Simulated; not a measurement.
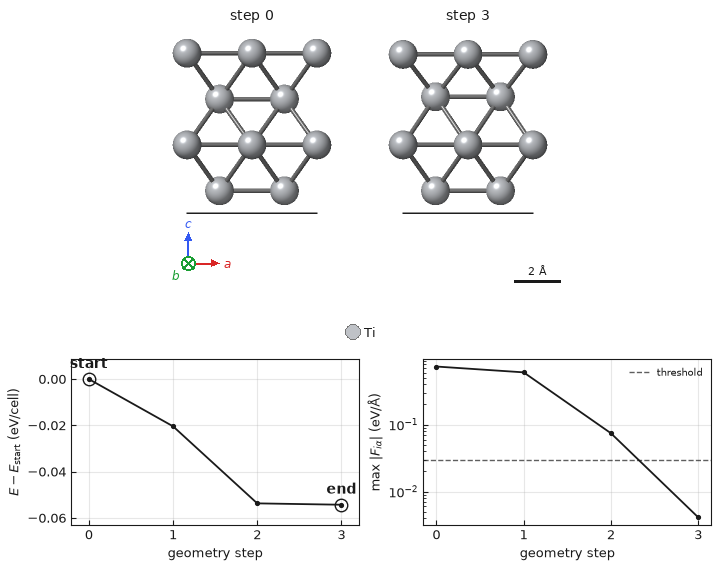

First and last geometry of a constrained relaxation of a slab of composition Ti (cut from the Fm-3m phase), with the history of the run. Style: ball-and-stick. Shown: the 2 × 3 repeat of the cell, outlined in the plane, without the vacuum, along the b axis.

Case: clean slab, lower half held. The slab is the (1 0 0) face of Ti. 2 atoms are held fixed.

Level of theory: DFT PBEsol, scalar-relativistic, plane waves, PAW. Settings: plane-wave cutoff 420 eV; k-point mesh 10 × 10 × 1; occupations gaussian; smearing width 0.1 eV; no spin polarisation; dipole correction; atoms relaxed in a fixed cell; force threshold 0.03 eV/Å; at most 70 steps.

Q: Read the history and describe the run.

A: It converged. The energy falls by 54.3 meV per cell of the calculation in 3 geometry steps. The largest force component left free by the constraints goes from 0.74 to 0.0041 eV/Å. The atom that moves furthest is a Ti atom (0.10 Å along the normal (+c)). The cell doesn't change. Near-neighbour distances that change, for instance: Ti–Ti 2.868 → 2.760 Å, Ti–Ti 2.868 → 2.940 Å.

```csv
step,"E − E(0), meV/atom","largest force component, eV/Å"
0,0.00,0.7379
1,-5.10,0.6041
2,-13.42,0.0745
3,-13.57,0.0041
```

A run of the PBEsol relaxation behind this (4 atoms in its input) took 45 s on one thread of Intel Xeon Platinum 8375C (Ice Lake), with a peak memory of 0.47 GiB. The command was `dft run input.yaml --threads 1 --pin off --max-ram 2560MiB --backend cpu --events-out ev --progress --plain --runs-dir out`. The host was shared, so the time is rough. The program was a development build.
